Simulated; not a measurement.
## Run report: BN, band-structure calculation

System: BN (F-43m, 2 atoms in the cell).
Method: DFT, PBE, plane waves, PAW, no spin polarisation.

The structure derives from an entry of the Crystallography Open Database. The geometry comes from this level: r2SCAN. Figures and captions count atoms from 1; the log counts them from 0 in places.

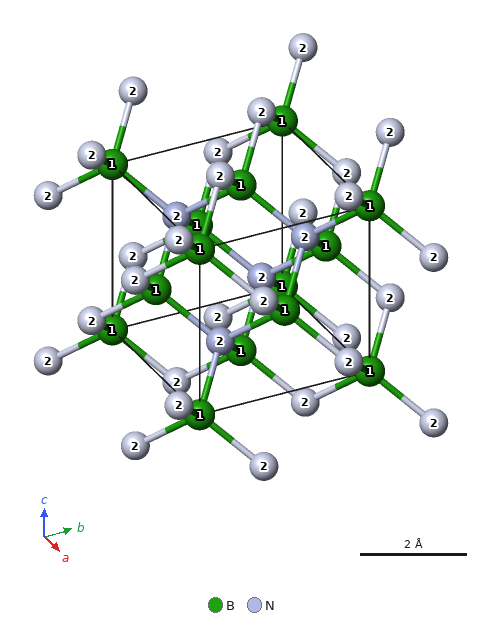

Figure 1. The structure as given in the input (ball-and-stick view of the cell 4 times as large as that of the calculation, set on its symmetry axes, seen at an oblique angle; neighbours outside the cell are drawn fainter; atoms are numbered from 1 in the order of the input).

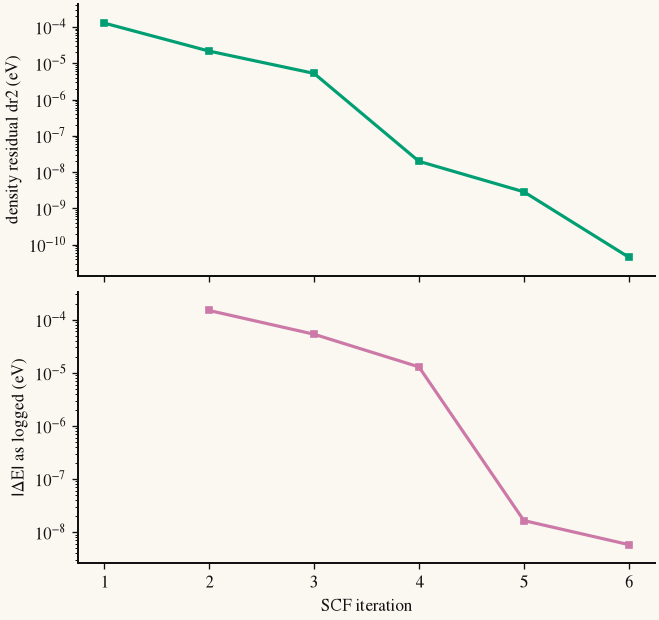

Figure 2. Convergence of the self-consistent field: density residual dr2 and size of the energy change against the SCF iteration. The residual falls at every step.

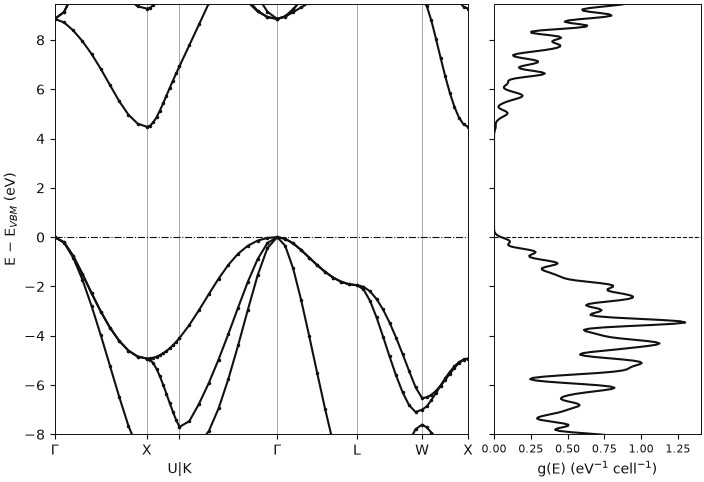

Figure 3. Band structure along Γ–X–U|K–Γ–L–W–X and density of states (the curve is built from the levels of the k mesh with Gaussians 0.3 eV wide, which also blur the band edges), with energies from the valence-band top. There is a gap of 4.48 eV on this path, indirect, from Γ to X.

These pictures come from the run below.

**Input**
```yaml
crystal:
  lattice:
    - [0.0, 1.804824557, 1.804824557]
    - [1.804824557, 0.0, 1.804824557]
    - [1.804824557, 1.804824557, 0.0]
  atoms:
    - { symbol: B, position: [0.0, 0.0, 0.0] }
    - { symbol: "N", position: [0.25, 0.25, 0.25] }
kpoints:
  mp_grid: { grid: [12, 12, 12] }
  band_path:
    path:
      - [[0.0, 0.0, 0.0], [-0.5, -0.5, -3.528994004589e-34], [-0.375, -0.375, 0.25]]
      - [[-0.375, 3.095868058969e-17, 0.375], [0.0, 0.0, 0.0], [1.000885521886e-17, 4.534835167956e-17, 0.5], [-0.5, -0.25, 0.25], [-0.5, -0.5, -3.528994004589e-34]]
    npoints: 10
hamiltonian:
  xc: pbe
scf:
  occupations: { method: fermi_dirac, width: 0.02 }
  n_extra_bands: 4
output:
  forces: true
  stress: true
  eigenvalues: true
```

Launched with:
```bash
dft run input.yaml --threads 2 --pin off --max-ram 2211MiB --backend cpu --events-out ev --progress --plain --runs-dir out
```

**The program's output**
```
scf.n_extra_bands = 4 over 4 filled bands (N_el = 8.0): the run solves 8 bands
Engine: dft, aarch64-unknown-linux-gnu
Pseudopotentials: kind: paw
Pseudopotential: B, paw, valence charge 3, recommended cutoff 420 eV (normal), B.paw
Pseudopotential: N, paw, valence charge 5, recommended cutoff 420 eV (normal), N.paw
Functional definition: PBE
  parameter kappa = 0.804
  parameter beta = 0.06672455060314922
  exchange = pbe_x(kappa = kappa, mu = beta*pi^2/3)
  correlation = pbe_c(beta = beta)
Crystal: 2 atoms, lattice volume = 11.758 Å³
Basis set: ecut = 420 eV, 259 PW (Γ), exchange–correlation on 36×36×36 points (8 copies of the dense FFT grid, shifted against one another)
Bands: 8, of which v1, the nominal top of the filled ones, is band 4 counted from 1 (3 counted from 0)
Symmetry: 24 space group operations
Space group: F-43m (ITA 216), of the structure as read, at distance tolerance 2.3e-5 Å
k-points: 72 of 1728 (time reversal used)
Non-local potential: B, projectors of the file, l = 0: 2, l = 1: 2, l = 2: 1
Non-local potential: N, projectors of the file, l = 0: 2, l = 1: 2, l = 2: 1
PAW form: soft (Blöchl's): semilocal exchange-correlation on the pseudo side does not see the compensation charge
PAW one-centre angular grid: B, 110 points (default); XC on 64 Gauss nodes
PAW one-centre angular grid: N, 110 points (default); XC on 64 Gauss nodes
Initial density: superposition of atomic densities (neutral atoms: chi_scale 0, normalization atom), corrected by the library's trained network
Initial wavefunctions: pseudopotential atomic-orbital guess
Functional: x = pbe(κ = 0.804, μ = 0.2195149727645171), c = pbe(β = 0.06672455060314922)
SCF iter   1: F=—  HF=-542.273515 eV  |F-HF|=—  |Δ(HF+E_count)|=         —  Δρ=1.52e-3  dr2=1.28e-4  ethr=1.77e-3  ⟨swp⟩=4.9  Hψ=3742  notcnv=0
preconditioner: auto → none  [insulator: Δε(μ)=4.478 eV  Ē_g=20.075 eV  σ=0.020 eV  W_gap=1.00  n_scr=0 (ndim 8)  ℏωp=30.6 eV  f_vac=0.000  D(μ)=0.00/eV (n_scr^D=0)  ε∞_Penn≈3.3]
SCF iter   2: F=—  HF=-542.273664 eV  |F-HF|=—  |Δ(HF+E_count)|=   1.49e-4  Δρ=8.14e-4  dr2=2.16e-5  ethr=1.60e-6  ⟨swp⟩=2.0  Hψ=1438  notcnv=0
SCF iter   3: F=—  HF=-542.273717 eV  |F-HF|=—  |Δ(HF+E_count)|=   5.32e-5  Δρ=3.38e-4  dr2=5.25e-6  ethr=2.71e-7  ⟨swp⟩=2.4  Hψ=858  notcnv=0
iter 4 did not close the SCF: its close was put off for the readings that it lacked (scf_convergence_deferred on its scf_iter line)
SCF iter   4: F=-542.273730 eV  HF=-542.273730 eV  |F-HF|=1.79e-8  |Δ(HF+E_count)|=   1.29e-5  Δρ=2.43e-5  dr2=1.98e-8  ethr=6.56e-8  ⟨swp⟩=2.3  Hψ=834  notcnv=0
iter 5 did not close the SCF: its close was put off for the readings that it lacked (scf_convergence_deferred on its scf_iter line)
SCF iter   5: F=-542.273730 eV  HF=-542.273730 eV  |F-HF|=5.23e-9  |Δ(HF+E_count)|=   1.65e-8  Δρ=9.90e-6  dr2=2.86e-9  ethr=2.47e-10  ⟨swp⟩=1.7  Hψ=648  notcnv=0
SCF iter   6: F=-542.273730 eV  HF=-542.273730 eV  |F-HF|=1.22e-11  |Δ(HF+E_count)|=   5.82e-9  Δρ=1.07e-6  dr2=4.51e-11  ethr=3.58e-11  ⟨swp⟩=1.5  Hψ=1743  notcnv=0
SCF 1 converged in 6 iterations: F = -542.273730 eV  dr2 = 4.51e-11
  greatest PAW one-centre occupation: 0.787 electrons in one spin orbital (limit 2), on the N atom at site 1 (counted from 0), in its partial waves of l = 0
NSCF: frozen V_eff on 62 k-points
SCF converged after 6 iterations
Free energy (F): -542.273730 eV
Harris-Foulkes:  -542.273730 eV  (|F-HF|=1.22e-11)
Internal energy: -542.273730 eV  (E = F + TS)
E sigma→0 (E₀):  -542.273730 eV
Fermi energy:    13.489487 eV
--- Per-component energies (eV) ---
  E_band       = 26.837094
  E_kinetic    = 185.881573
  E_local      = -174.863811  (includes V_loc(G=0)·N_el)
  E_nonlocal   = 56.622466
  E_hartree    = 48.993293
  E_xc         = -93.512620
  E_vxc        = -116.317071  (∫ρ·V_xc dr)
  E_paw        = -206.478822  (= ΣΔE_a)
  E_vpaw       = -22.472740  (= ΣTr[D̂ρ^β])
  E_aug_tail   = 0.000104  (compensation charges beyond the density's cutoff)
  E_ewald      = -358.915913
  E_smearing   = -0.000000  (= −TS)
  E_closure    = -0.000000  (closes the sum)
  Σ components = -542.273730   (vs F -542.273730, Δ=0.00e0)
--- Forces (eV/Å), atoms counted from 1 ---
  atom   1  B      0.00000000     0.00000000     0.00000000
  atom   2  N     -0.00000000    -0.00000000     0.00000000
  max |Σ_I F_I| component: 4.72e-16 eV/Å
--- Stress (GPa, compression-positive) ---
        4.740356       0.000000      -0.000000
       -0.000000       4.740356       0.000000
       -0.000000       0.000000       4.740356
  P = ⅓ Tr σ = 4.7404 GPa (47.404 kbar)
--- Band table (eV; the first three rows and the last of 72) ---
  k-point 0: bands = ["-9.0310", "11.2512", "11.2512", "11.2512", "20.1034", "20.1034", "20.1034", "21.6452"]
  k-point 1: bands = ["-8.8612", "10.3381", "11.0703", "11.0703", "20.3149", "20.3785", "20.3785", "22.2092"]
  k-point 2: bands = ["-8.3584", "8.2320", "10.6291", "10.6291", "20.6337", "21.0173", "21.0173", "23.5388"]
  k-point 71: bands = ["-3.1048", "3.6457", "4.2546", "4.7179", "20.8760", "24.6003", "25.7900", "25.9787"]
```

**Summary**

| quantity | value |
| --- | --- |
| outcome | converged |
| space group (tolerance 0.01 Å) | F-43m (216) |
| electrons treated | 8 |
| free energy | −542.2737 eV |
| Fermi energy | 13.489 eV |
| gap on the k-point mesh | 4.48 eV |
| pressure | 4.74 GPa |
| largest force (length of the vector) | under 0.001 eV/Å |
| hardware | 2 threads of Arm Neoverse N1, 54 GiB of memory available, shared host |
| wall time | 1.6 s (CPU time 2.6 s) |
| peak memory | 0.31 GiB |
